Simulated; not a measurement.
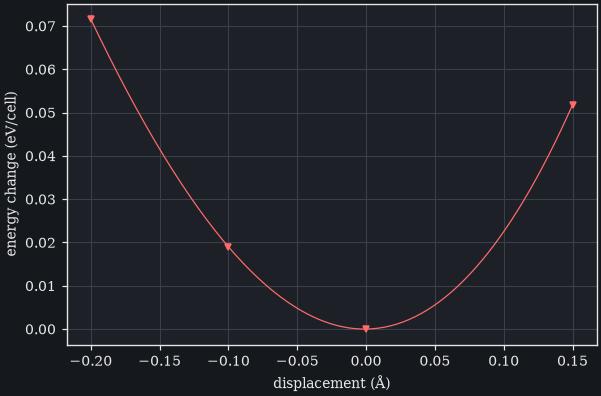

Plotted: energy change against displacement for GeSb₄Te₄, space group P-3m1 (No. 164).

Starting cell:
```xyz
9
Lattice="4.2666 0.0000 0.0000 -2.1333 3.6950 0.0000 0.0000 0.0000 17.0067" Properties=species:S:1:pos:R:3 pbc="T T T"
Ge    0.0000    0.0000    0.0000
Sb    0.0000    2.4633    9.2833
Sb    2.1333    1.2317    7.7234
Sb    2.1333    1.2317   13.3904
Sb    0.0000    2.4633    3.6164
Te    0.0000    2.4633   15.3608
Te    2.1333    1.2317    1.6459
Te    0.0000    0.0000   11.6793
Te    0.0000    0.0000    5.3274
```

Computed with an electronic-structure code: one atom of a crystal moved along a line, all else fixed, by plane-wave density functional theory with PAW datasets, free energies less that of the undisturbed cell, pressure positive in compression; scalar-relativistic. Level: PBEsol, no spin polarisation.

```json
{"setting": "wave cutoff", "value": "420 eV"}
{"setting": "k mesh", "value": "12×12×4"}
{"setting": "occupations", "value": "Gaussian"}
{"setting": "smearing width", "value": "0.15 eV"}
{"setting": "k shift", "value": "(0, 0, 0) (mesh steps)"}
{"setting": "start", "value": "relaxed"}
{"setting": "moved atom", "value": "8"}
{"setting": "direction", "value": "(0, -0.8213, 0.5705) (Cartesian unit vector)"}
```

From this curve and the settings, what does the calculation give for the force along the direction (sum over moved atoms), pressure and gap on the k mesh at the same points?

The force along the direction (sum over moved atoms) falls from 0.68 eV/Å at displacement −0.20 Å to −0.73 eV/Å at 0.15 Å, and changes sign near 0.00 Å. The pressure rises from −0.271 GPa at displacement −0.20 Å to 0.348 GPa at 0.15 Å, and changes sign near 0.01 Å. The gap on the k mesh is zero at displacement −0.20 Å, −0.10 Å and 0.15 Å and open elsewhere, at most 0.017 eV at 0.00 Å.

| displacement (Å) | force along the direction (sum over moved atoms) (eV/Å) | pressure (GPa) | gap on the k mesh (eV) |
| --- | --- | --- | --- |
| −0.20 | 0.68 | −0.271 | 0.000 |
| −0.10 | 0.37 | −0.175 | 0.000 |
| 0.00 | 0.00 | −0.016 | 0.017 |
| 0.15 | −0.73 | 0.348 | 0.000 |

Timing: 4 of the runs behind this (PBEsol single point; inputs of 9 atoms) took 49 s to 1.7 min of wall time each, on 2 threads of Arm Neoverse V1 or Intel Xeon 6975P-C (Granite Rapids). Launch command: `dft run input.yaml --threads 2 --pin off --max-ram 5120MiB --backend cpu --events-out ev --progress --plain --runs-dir out`. The hosts were shared with other jobs. The program was a development build.
